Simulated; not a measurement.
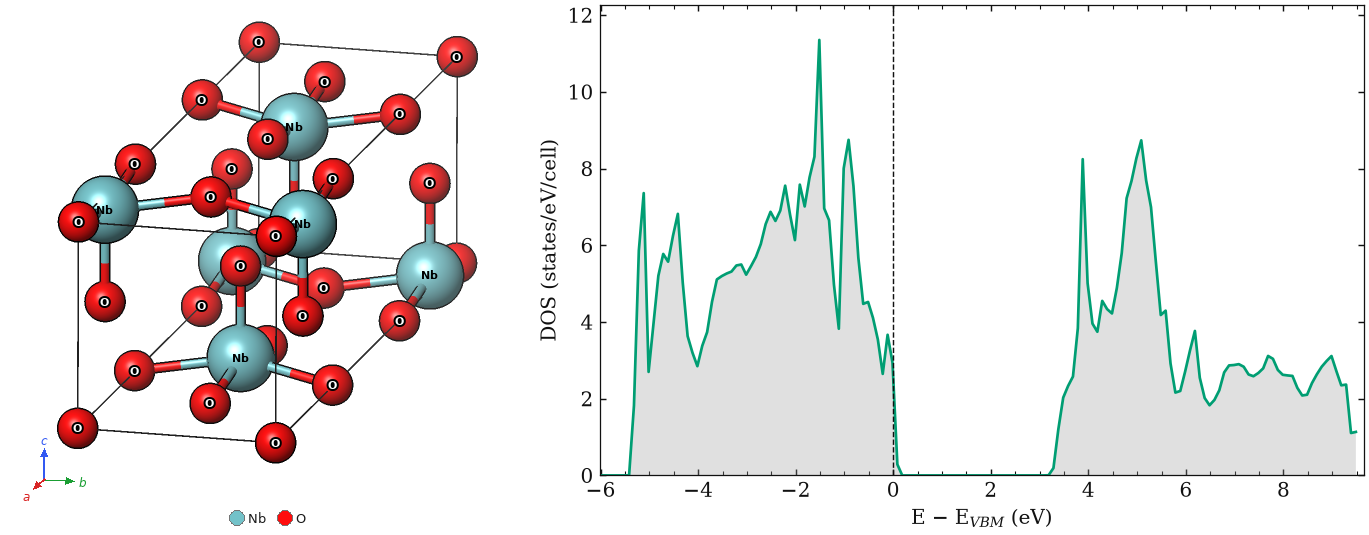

Density of states, beside the structure. Energies are counted from the top of the valence band.

Input of the run:

```yaml
crystal:
  lattice:
    - [6.50374274, -1.9294121456, 0.0]
    - [6.50374274, 1.9294121456, 0.0]
    - [-0.0588419204, 0.0, 4.0181868313]
  atoms:
    - { symbol: Nb, position: [0.14652102, 0.14652102, 0.06806072] }
    - { symbol: Nb, position: [0.85347898, 0.85347898, 0.93193928] }
    - { symbol: O, position: [0.31489838, 0.31489838, 0.99456797] }
    - { symbol: O, position: [0.68510162, 0.68510162, 0.00543203] }
    - { symbol: O, position: [0.0, 0.0, 0.0] }
    - { symbol: O, position: [0.149038, 0.149038, 0.51562655] }
    - { symbol: O, position: [0.850962, 0.850962, 0.48437345] }
hamiltonian:
  xc: pbe
  pseudopotentials: { kind: paw }
  hubbard: { sites: [{ species: Nb, l: d, u_eff: 8.0 }] }
kpoints:
  mp_grid: { grid: [5, 5, 5] }
scf:
  occupations: { method: fermi_dirac, width: 0.05 }
  n_extra_bands: 17
output:
  forces: true
  stress: true
  eigenvalues: true
  dos: { projected: false, de: 0.05, nscf_kmesh: { grid: [8, 8, 8] } }
  write_density: true
  write_potential: true
  elf: true
  volumetric_format: npy
```

System: Nb₂O₅, space group C2/m, 7 atoms in the primitive cell.

Level of theory: PBE, Nb d U = 8 eV, built-in PAW, no spin polarisation, no spin-orbit coupling, 5×5×5 k mesh in the self-consistent step, 420 eV cutoff.

Metal or insulator, going by the density of states?

There is a gap; over the k points computed it is 3.22 eV.

Where is the tallest peak of the filled states in the window?

Within the window shown, the tallest peak of the filled states lies 1.5 eV under the valence-band top, at about 11 states per eV and cell.

The density of states comes from the program's own step for it, whose mesh and broadening can differ from those of the self-consistent step. Odd divisions of the mesh miss points on the zone boundary, where band edges often lie, so the gap on the mesh can be too wide. The cell comes from a database of computed structures, and whether it is the stable form of this composition wasn't checked.

Time and hardware: the run behind this (7 atoms in its input) took 9.2 s (wall time) on 4 threads of Arm Neoverse V1. Command: `dft run input.yaml --threads 4 --pin off --max-ram 11264MiB --backend cpu --events-out ev --progress --plain --runs-dir out`. The host was shared with other jobs. The program was a development build.
